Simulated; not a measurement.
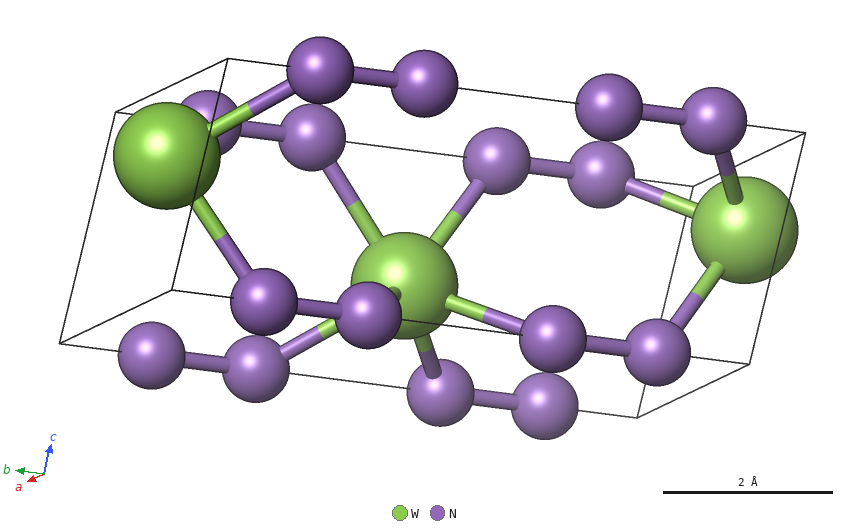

Ball-and-stick representation of a periodic structure, projected from a general direction. The wireframe shows the conventional unit cell.

WN2, space group Pm (No. 6), a = 2.90 Å, b = 7.74 Å, c = 2.90 Å, α = 90.00°, β = 120.00°, γ = 90.00°.

All computed values are from DFT PBEsol, scalar-relativistic, plane waves, PAW. Settings: E_cut = 420 eV, k-points about 0.21 Å⁻¹ apart, Gaussian smearing of 0.05 eV, no spin polarisation.

Question: Does it come out as a metal, or with a gap?

Answer: A semiconductor at this level, with a gap of 1.15 eV on the k-mesh (the true edges may lie between mesh points, so the gap can be somewhat smaller).

Question: What is the pressure at this volume?

Answer: The computed pressure is 1.5 GPa (compressed: it would expand). The stress isn't hydrostatic: its largest component is 2.1 GPa in size.

The initial geometry was a structure listed in the Materials Project. The cell was then strained or its atoms displaced on purpose. A calculation with the program used it as input.

At this level of theory the cell isn't at rest (force components up to 3.4 eV/Å), so its distances can differ from those at equilibrium, the more so the softer the solid.

The PBEsol single point behind this (6 atoms in its input) took 24 s on one thread of Intel Xeon Platinum 8375C (Ice Lake), with a peak memory of 0.58 GiB. The command was `dft run input.yaml --threads 1 --pin off --max-ram 2560MiB --backend cpu --events-out ev --progress --plain --runs-dir out`. The host was shared, so the time is rough. The program was a development build.
